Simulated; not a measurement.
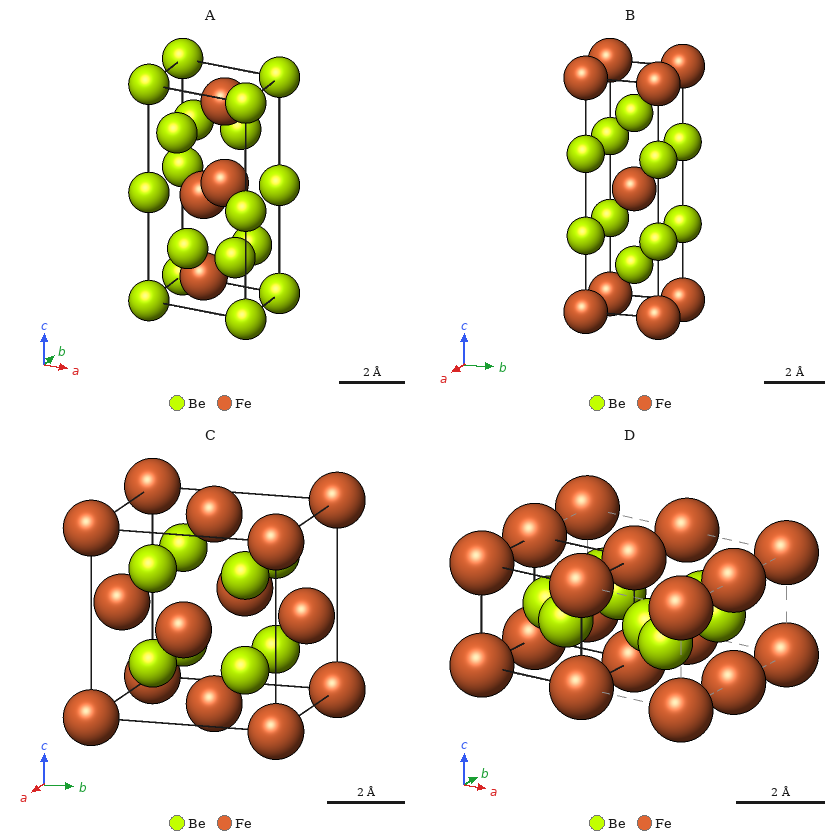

Four structures of Be₂Fe, each relaxed to rest (conventional cells in solid outline, small ones repeated, each panel with its own scale). Method: DFT PBE, scalar-relativistic, plane waves, PAW, with collinear spins.

**Give the type and space group of each panel.**

A: 12 atoms a cell on a primitive hexagonal lattice, P6_3/mmc; B: 6 atoms a cell on a body-centred tetragonal lattice, I4/mmm; C: antifluorite, Fm-3m; D: AlB₂ type, P6/mmm.

**Rank them by energy, lowest first.**

A, then D (+109 meV/atom), B (+162 meV/atom) and C (+888 meV/atom), energies at zero smearing.

**Collect the results in a table.**

| panel | structure | E − E(lowest) (meV/atom) | volume (Å³/atom) | gap (eV) |
| --- | --- | --- | --- | --- |
| A | P6_3/mmc | 0 | 8.5 | metal |
| D | P6/mmm | 109 | 8.7 | metal |
| B | I4/mmm | 162 | 8.7 | metal |
| C | Fm-3m | 888 | 11.1 | metal |

Some of these may be structure types tried for this composition rather than known phases, and the most stable form need not be among them. Gaps are taken on the k-mesh, the band path or extra points of each run.

Cost: 4 timed runs behind this (PBE cell relaxation; inputs of 3 to 12 atoms) took 45 s to 16 min of wall time each, on one thread of various Arm Neoverse and Intel Xeon processors. The hosts were shared with other jobs. The program was a development build.
